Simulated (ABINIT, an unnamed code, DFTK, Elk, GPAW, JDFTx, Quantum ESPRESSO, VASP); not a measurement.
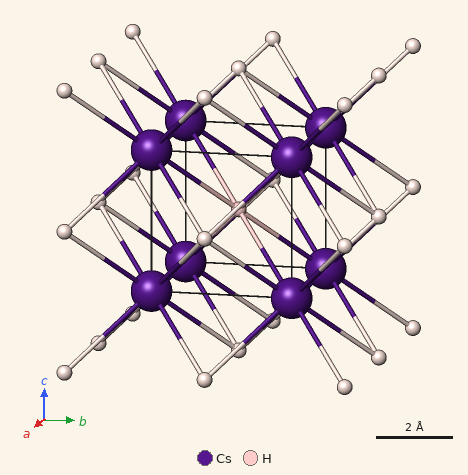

CsH, caesium chloride (CsCl, B2) type, space group Pm-3m (No. 221), a = 3.818 Å, b = 3.818 Å, c = 3.818 Å, α = 90.00°, β = 90.00°, γ = 90.00° (27.84 Å³/atom). View slightly off an axis, drawn as a ball-and-stick model. The lines enclose the conventional unit cell; boundary atoms appear with their images. The bonded neighbours beyond the faces are included, in fainter colours. The cell is a structure listed in the Materials Project. It needn't be the stable form of this composition.

The cell was scaled uniformly, at fixed shape and fractional positions, in eight programs or potential sets. Alike in all runs: functional PBE; k mesh 7 × 7 × 7 on the run's cell of 2 atoms; occupations fermi-dirac, width 0.05 eV; no spin polarisation; no spin-orbit coupling.

Energies from Elk (all-electron):

```tsv
volume (Å³/atom)	E − E(lowest point) (meV/atom)
26.166	9.19
26.723	5.28
27.280	2.53
27.837	0.80
28.393	0.00
28.950	0.03
29.507	0.81
```

**Fit a third-order Birch-Murnaghan equation of state to these points.**

V0 = 28.65 Å³/atom (a0 = 3.855 Å), B0 = 11.7 GPa and B0′ = 4.5. V0 lies 2.9 % above the volume of the cell as given.

The same fit in all programs:

| program | V0 (Å³/atom) | a0 (Å) | B0 (GPa) | B0′ |
| --- | --- | --- | --- | --- |
| Elk (all-electron) | 28.65 | 3.855 | 11.7 | 4.5 |
| DFTK (PseudoDojo 0.4.1 standard) | 28.59 | 3.853 | 11.8 | 4.5 |
| unnamed-code LAPW (all-electron) | 28.64 | 3.855 | 11.7 | 4.4 |
| VASP (PBE potentials, release 64 Cs_sv, H) | 28.81 | 3.862 | 11.8 | 4.4 |
| GPAW (PAW data 1.2.1) | 28.81 | 3.862 | 11.7 | 4.5 |
| JDFTx (PseudoDojo 0.5 standard) | ? | ? | ? | ? |
| ABINIT (JTH PAW PBE v2.0) | 28.91 | 3.867 | 11.7 | 4.7 |
| Quantum ESPRESSO (SSSP 1.3 efficiency) | 28.54 | 3.850 | 11.7 | 4.4 |

**Estimate the row of JDFTx (PseudoDojo 0.5 standard).**

V0 = 28.59 Å³/atom, a0 = 3.853 Å, B0 = 11.8 GPa and B0′ = 4.5. The other rows span 28.54 to 28.91 Å³/atom and 11.7 to 11.8 GPa.

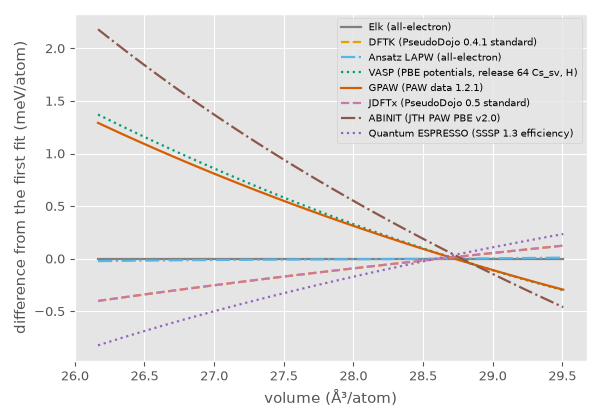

Each fitted curve, counted from its own minimum, less that of Elk (all-electron). With one functional throughout, the spread comes from potentials, basis sets and numerical settings; B0′ is uncertain by a few tenths over so narrow a range.

Wall times with 2 atoms in the input, where recorded: PBE equation of state in the unnamed code, 20 s on one thread. The hosts were shared with other jobs. The unnamed code was a development build. Quantum ESPRESSO was version 7.5.
